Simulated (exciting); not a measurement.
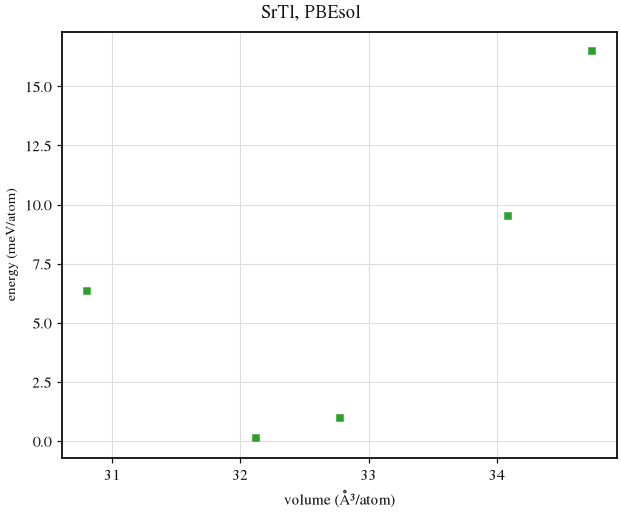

The picture above shows the energy against volume for SrTl, space group Pm-3m (No. 221).

Cell as given: a = 4.032 Å, b = 4.032 Å, c = 4.032 Å, α = 90.00°, β = 90.00°, γ = 90.00°; 2 atoms.

Method: all-electron LAPW DFT, no spin polarisation; energies at scaled volumes of the given cell, shape and fractions fixed, counted from the fit's minimum, third-order Birch-Murnaghan fit (exciting sodium). Level: PBEsol.

```tsv
setting	value
k mesh	7×7×7
occupations	Fermi–Dirac
smearing width	0.05 eV
potentials	all electron LAPW+lo, shipped species files
program settings	rgkmax 9
```

The points at volume 31.46 Å³/atom and 33.43 Å³/atom are left out of the plot. What values does the calculation give there?

```json
{"volume (Å³/atom)": "31.46", "energy (meV/atom)": "1.52"}
{"volume (Å³/atom)": "33.43", "energy (meV/atom)": "4.51"}
```

Limits of the calculation: spin-orbit coupling left out, heavy elements.

Cost: 7 of the runs behind this (PBEsol equation of state; inputs of 2 atoms) needed 1.9 to 2.8 min of wall time each (median 2.2 min), on one thread of Arm Neoverse V1. Launch command: `OMP_NUM_THREADS=1 exciting_smp`. The hosts were shared, so the times are rough.
